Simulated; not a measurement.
The structure in question:

```cif
data_structure
_symmetry_space_group_name_H-M 'P m -3 m'
_symmetry_Int_Tables_number 221
_cell_length_a 2.8570
_cell_length_b 2.8570
_cell_length_c 2.8570
_cell_angle_alpha 90.000
_cell_angle_beta 90.000
_cell_angle_gamma 90.000
_cell_volume 23.32
loop_
_atom_site_label
_atom_site_type_symbol
_atom_site_symmetry_multiplicity
_atom_site_Wyckoff_symbol
_atom_site_fract_x
_atom_site_fract_y
_atom_site_fract_z
_atom_site_occupancy
Fe1 Fe 1 b 0.50000 0.50000 0.50000 1
Co1 Co 1 a 0.00000 0.00000 0.00000 1
```

**What does this file describe?**

The stoichiometry is FeCo. It is primitive cubic, space group Pm-3m (No. 221). It belongs to the family called caesium chloride (CsCl, B2) type. Content of the cell: 1 Fe, 1 Co (Z = 1). Fe is coordinated by eight Co in a cubic arrangement at 2.47 Å. The coordination shell of Co holds eight Fe in a cubic arrangement at 2.47 Å. Some metal-metal contacts may not be counted. The bonds build a three-dimensional framework.

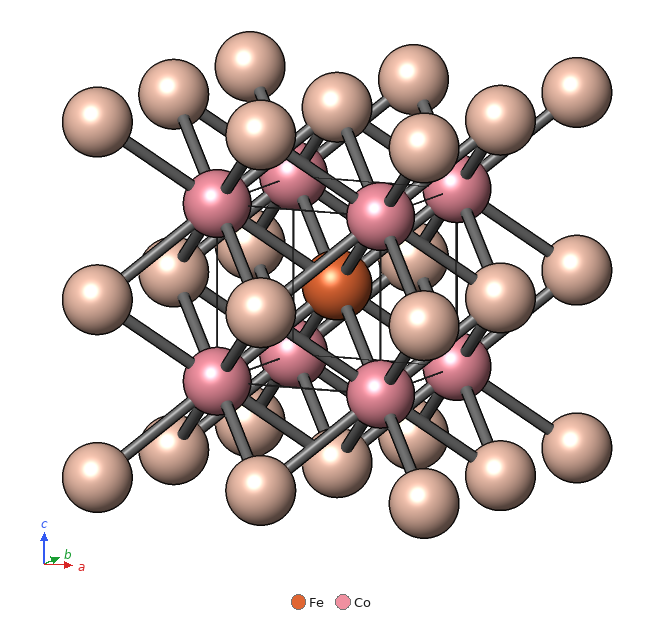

A ball-and-stick rendering, viewed slightly off an axis. Thin lines show the conventional unit cell, with boundary atoms drawn in all their periodic places. Bonded neighbours in the next cells are drawn too, in fainter colours. Colours: iron orange, cobalt pink.

The structure was taken from a structure as deposited in the Crystallography Open Database. Earlier steps of the study may have refined or changed the cell and positions. A calculation with the program used it as input.

The run behind this (2 atoms in its input) needed 19 s of wall time on one thread (processor not recorded). The program was a development build.
